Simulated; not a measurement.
Input

```
crystal:
  lattice:
    - [-1.5928244114, 1.5928244114, 1.5928244114]
    - [1.5928244114, -1.5928244114, 1.5928244114]
    - [1.5928244114, 1.5928244114, -1.5928244114]
  atoms:
    - { symbol: W, position: [0.0, 0.0, 0.0] }
hamiltonian:
  xc: hse06
  pseudopotentials: { kind: paw }
kpoints:
  mp_grid: { grid: [8, 8, 8] }
scf:
  occupations: { method: fermi_dirac, width: 0.05 }
output:
  forces: true
  stress: true
  eigenvalues: true
  write_density: true
  write_potential: true
  elf: true
  volumetric_format: npy
```

Below, planes, directions and counts refer to the conventional cell (a = 3.19 Å, b = 3.19 Å, c = 3.19 Å, α = 90.00°, β = 90.00°, γ = 90.00°).

Space group Im-3m; computed pressure about −7 GPa in this cell.

All numbers below come from Kohn-Sham DFT of a periodic cell, HSE06, built-in PAW.

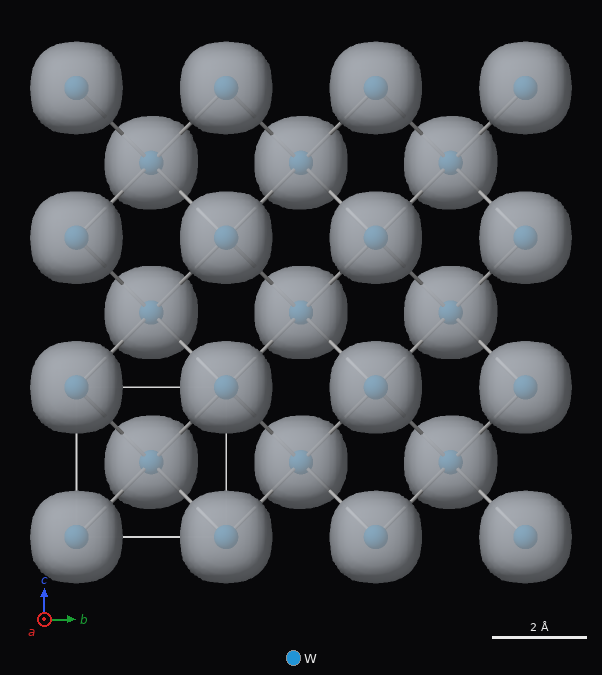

W. Isosurface of the valence pseudo-density at 0.6 e/Å³ (grey), seen along the a axis. Sticks mark near contacts.

The density is the valence pseudo-density of a PAW calculation; it isn't the true density close to the nuclei.

> Which contacts does the surface bridge?

At this value the density breaks into separate islands; it holds about 70 % of the electrons treated as valence (semicore included). It bridges none of the near contacts. It is pinched off along the shortest W–W (2.76 Å) contacts. On the grid the lowest density along these lines, outside the cores, is 0.41 e/Å³ (W–W, 2.76 Å).

Time and hardware: the HSE06 single point behind this needed 12 s (wall time) on one NVIDIA H100 GPU, with 2 threads of AMD EPYC 7R13 (Zen 3). The host was shared with other jobs. The program was a development build.
